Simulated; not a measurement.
## A series of single points on Ni

System: Ni (P4/nmm, 2 atoms in the cell).
Method: DFT PBEsol, scalar-relativistic, plane waves, PAW, spin-polarised.

The 5 runs differ only in the geometry, by a shift of atoms along one path in a fixed cell. The shift s is measured from run 3: Ni2 moves along the Cartesian direction (−1.00, 0.00, 0.00), and Ni1 with it in fixed proportion. The structure derives from an entry of the Crystallography Open Database.

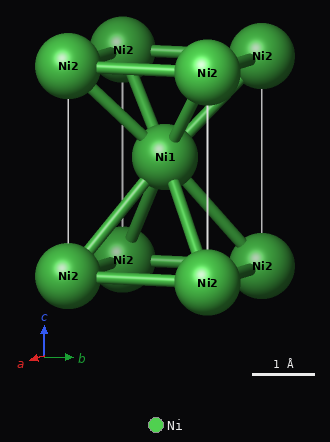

Figure 1. The structure of run 3 (ball-and-stick view of the cell of the calculation, seen slightly off an axis; atoms are numbered from 1 in the order of the input). An atom can appear more than once, as a periodic image.

**Input of run 3**
```yaml
crystal:
  lattice:
    - [0.0, -1.7315750128, -1.7315750128]
    - [0.0, 1.7315750128, -1.7315750128]
    - [3.4631500256, 0.0, 0.0]
  atoms:
    - { symbol: Ni, position: [0.5, 0.5, 0.5216565842], spin: 0.73 }
    - { symbol: Ni, position: [0.0, 0.0, -0.0216565842], spin: 0.73 }
basis:
  ecutwfc: 420
kpoints:
  mp_grid: { grid: [24, 24, 18] }
hamiltonian:
  xc: pbesol
scf:
  occupations: { method: gaussian, width: 0.15 }
output:
  forces: true
  stress: true
  eigenvalues: true
  populations: true
magnetization:
  spin_polarized: true
```

Command:
```bash
dft run input.yaml --threads 2 --pin off --max-ram 5120MiB --backend cpu --events-out ev --progress --plain --runs-dir out
```

Run 4 differs from it as follows:
```diff
-    - { symbol: Ni, position: [0.5, 0.5, 0.5216565842], spin: 0.73 }
-    - { symbol: Ni, position: [0.0, 0.0, -0.0216565842], spin: 0.73 }
+    - { symbol: Ni, position: [0.5, 0.5, 0.5324848762], spin: 0.73 }
+    - { symbol: Ni, position: [0.0, 0.0, -0.0324848762], spin: 0.73 }
```

**Results, with one run withheld**

| run | shift s of Ni2 (Å) | free energy per atom, from the lowest run given (meV) | pressure (GPa) | force along the path (eV/Å) |
| --- | --- | --- | --- | --- |
| 1 | −0.2250 | 218.41 | 13.57 | 6.409 |
| 2 | −0.0375 | 0.00 | 0.90 | −1.498 |
| 3 | 0.0000 | 42.47 | 3.42 | −3.043 |
| 4 | 0.0375 | ? | ? | ? |
| 5 | 0.1125 | 355.59 | 21.26 | −8.236 |

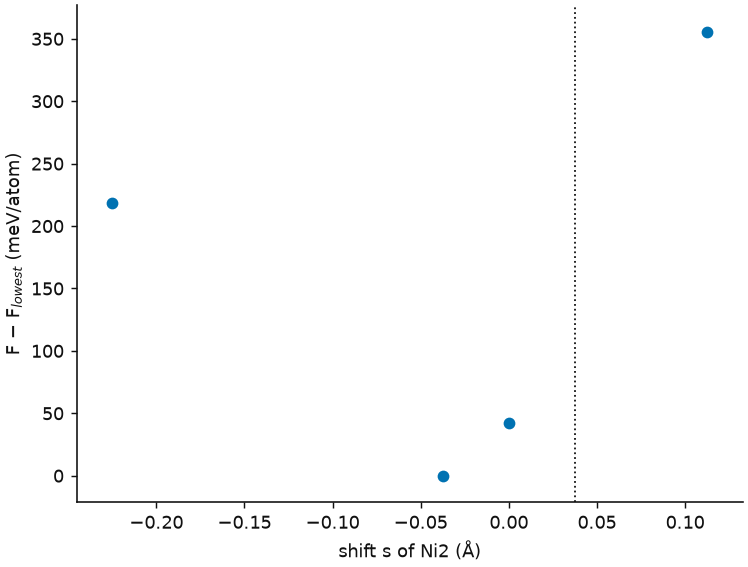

Figure 2. Free energy per atom of the runs given; the dotted line marks run 4.

What should run 4 give?

A quadratic polynomial in the coordinate, fitted to the 4 runs given, misses them by at most 1.21 meV per atom. With x = s + 0.0375, it reads F = −1.0916 + 799.8 x + 10512 x² (meV per atom). At run 4 it gives 118.02 meV per atom, and the run itself gives 114.67. The slope of the fit gives a force −dF/ds of −4.753 eV/Å along the path (summed over the atoms that move), and the printed forces give −4.674 eV/Å. The fit has its minimum at s = −0.0755 Å.

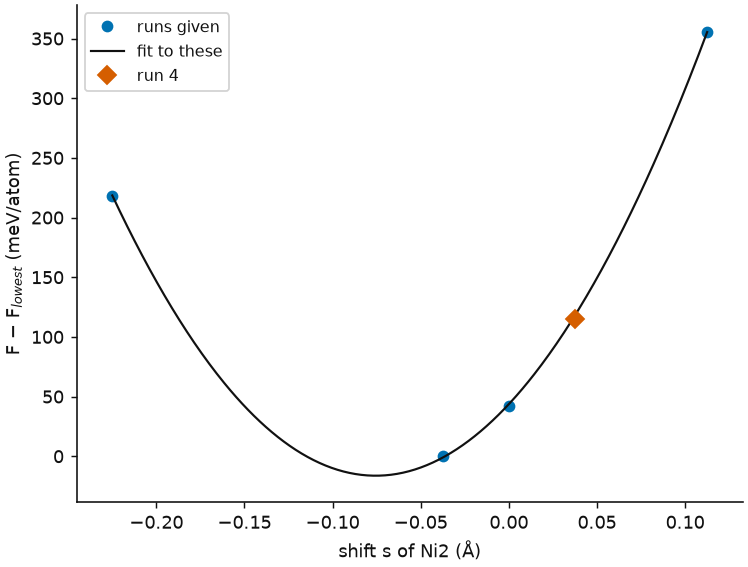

Figure 3. The fit and the withheld run.

**Output, shortened to warnings, some set-up lines, iterations and results (run 4)**
```
Basis set: ecut = 420 eV, 387 PW (Γ), exchange–correlation on 36×36×48 points (8 copies of the dense FFT grid, shifted against one another)
Symmetry: 16 space group operations
k-points: 910 of 10368
Initial density: superposition of atomic densities (chi_scale 0.1, normalization cell)
[...]
SCF iter   1: F=—  HF=-11608.218644 eV  |F-HF|=—  |Δ(HF+E_count)|=         —  Δρ=1.03e-1 (↑2.42e-2 ↓1.03e-1)  dr2=1.96e0  dr2_m=3.27e-1  M=1.698 μB ∫|m|=1.785 μB  β_m=0.30  …
SCF iter   2: F=—  HF=-11607.759160 eV  |F-HF|=—  |Δ(HF+E_count)|=   4.59e-1  Δρ=2.49e-2 (↑2.49e-2 ↓2.11e-2)  dr2=1.41e-1  dr2_m=6.57e-2  M=1.539 μB ∫|m|=1.645 μB  β_m=0.32  …
SCF iter   3: F=—  HF=-11608.473434 eV  |F-HF|=—  |Δ(HF+E_count)|=   7.14e-1  Δρ=1.85e-2 (↑1.85e-2 ↓9.13e-3)  dr2=5.08e-2  dr2_m=1.25e-2  M=1.463 μB ∫|m|=1.582 μB  β_m=0.45  …
SCF iter   4: F=—  HF=-11609.325164 eV  |F-HF|=—  |Δ(HF+E_count)|=   8.52e-1  Δρ=1.78e-2 (↑1.06e-2 ↓1.78e-2)  dr2=8.90e-2  dr2_m=4.58e-3  M=1.356 μB ∫|m|=1.494 μB  β_m=0.73  …
SCF iter   5: F=—  HF=-11609.693013 eV  |F-HF|=—  |Δ(HF+E_count)|=   3.68e-1  Δρ=1.74e-2 (↑7.49e-3 ↓1.74e-2)  dr2=7.32e-2  dr2_m=5.77e-3  M=1.263 μB ∫|m|=1.415 μB  β_m=0.74  …
SCF iter   6: F=—  HF=-11609.702552 eV  |F-HF|=—  |Δ(HF+E_count)|=   9.54e-3  Δρ=3.67e-3 (↑1.08e-3 ↓3.67e-3)  dr2=2.68e-3  dr2_m=4.58e-4  M=1.259 μB ∫|m|=1.411 μB  β_m=0.87  …
SCF iter   7: F=—  HF=-11609.707803 eV  |F-HF|=—  |Δ(HF+E_count)|=   5.25e-3  Δρ=1.79e-3 (↑6.01e-4 ↓1.79e-3)  dr2=6.61e-4  dr2_m=8.10e-5  M=1.249 μB ∫|m|=1.402 μB  β_m=0.84  …
SCF iter   8: F=—  HF=-11609.708010 eV  |F-HF|=—  |Δ(HF+E_count)|=   2.06e-4  Δρ=1.17e-4 (↑2.33e-5 ↓1.17e-4)  dr2=2.00e-6  dr2_m=5.02e-7  M=1.247 μB ∫|m|=1.400 μB  β_m=0.86  …
SCF iter   9: F=—  HF=-11609.708009 eV  |F-HF|=—  |Δ(HF+E_count)|=   5.32e-7  Δρ=1.40e-5 (↑1.07e-5 ↓1.40e-5)  dr2=7.27e-8  dr2_m=1.70e-9  M=1.247 μB ∫|m|=1.400 μB  β_m=0.88  …
SCF iter  10: F=-11609.708009 eV  HF=-11609.708009 eV  |F-HF|=9.04e-10  |Δ(HF+E_count)|=   7.13e-8  Δρ=2.23e-6 (↑1.10e-6 ↓2.23e-6)  dr2=1.32e-9  dr2_m=8.44e-11  M=1.247 μB …
SCF 1 converged in 10 iterations: F = -11609.708009 eV  dr2 = 1.32e-9
the search or the solves at the SCF's close seem to have found levels that the self-consistency loop had missed (the run counts 2). By its estimate they hold under 1e-12 electrons; where the run keeps them, the occupations were computed again with them
SCF converged after 10 iterations
Magnetization: 1.2469 μB (18.6234 up, 17.3766 down)
Absolute magnetization: 1.4016 μB (∫|ρ↑−ρ↓|, with the PAW one-centre terms)
Spin contamination: 0.0107 ħ² per cell (⟨S²⟩ above its minimum at these occupations)
Per-site moments (μB) at R_I (Å): [(0.6594440284073523, 0.9467859282653182), (0.6594440284073525, 0.9467859282653182)]
Free energy (F): -11609.708009 eV
Harris-Foulkes:  -11609.708009 eV  (|F-HF|=9.04e-10)
Internal energy: -11609.667233 eV  (E = F + TS)
E sigma→0 (E₀):  -11609.687621 eV
Entropy (-TS):   -0.040777 eV (-20.388 meV/atom)
Fermi energy:    19.126106 eV
--- Per-component energies (eV) ---
  E_band       = -537.877093
  E_kinetic    = 567.540636
  E_local      = -6811.832441  (includes V_loc(G=0)·N_el)
  E_nonlocal   = 1272.138681
  E_hartree    = 2849.248842
  E_xc         = -170.103967
  E_vxc        = -220.182437  (∫ρ·V_xc dr)
  E_paw        = -3188.434603  (= ΣΔE_a)
  E_vpaw       = -1044.036395  (= ΣTr[D̂ρ^β])
  E_aug_tail   = 0.000899  (compensation charges beyond the density's cutoff)
  E_ewald      = -6128.619858
  E_core_change = 0.394578  (= ΣΔE_core)
  E_smearing   = -0.040777  (= −TS)
  E_closure    = -0.000000  (closes the sum)
  Σ components = -11609.708009   (vs F -11609.708009, Δ=0.00e0)
--- Forces (eV/Å), atoms counted from 1 ---
  atom   1  Ni    -2.33706913    -0.00000000     0.00000000
  atom   2  Ni     2.33706913     0.00000000     0.00000000
  max |Σ_I F_I| component: 0.00e0 eV/Å
--- Stress (GPa, compression-positive) ---
        6.852109      -0.000000       0.000000
       -0.000000       8.025827       0.000000
        0.000000       0.000000       8.025827
  P = ⅓ Tr σ = 7.6346 GPa (76.346 kbar)
--- Löwdin populations: 2 sites ---
  site symbol       q [e]    m [muB]
     0     Ni     17.7775     0.6500
     1     Ni     17.7775     0.6500
  spilling = 0.012359 (of n_electrons = 36.000000)
```

Time and hardware: 5 timed runs behind this (PBEsol single point; inputs of 2 atoms) needed 13 to 15 s of wall time each (median 13 s), on 2 threads of AMD EPYC 9R45 (Zen 5). The hosts were shared, and the program was a development build.
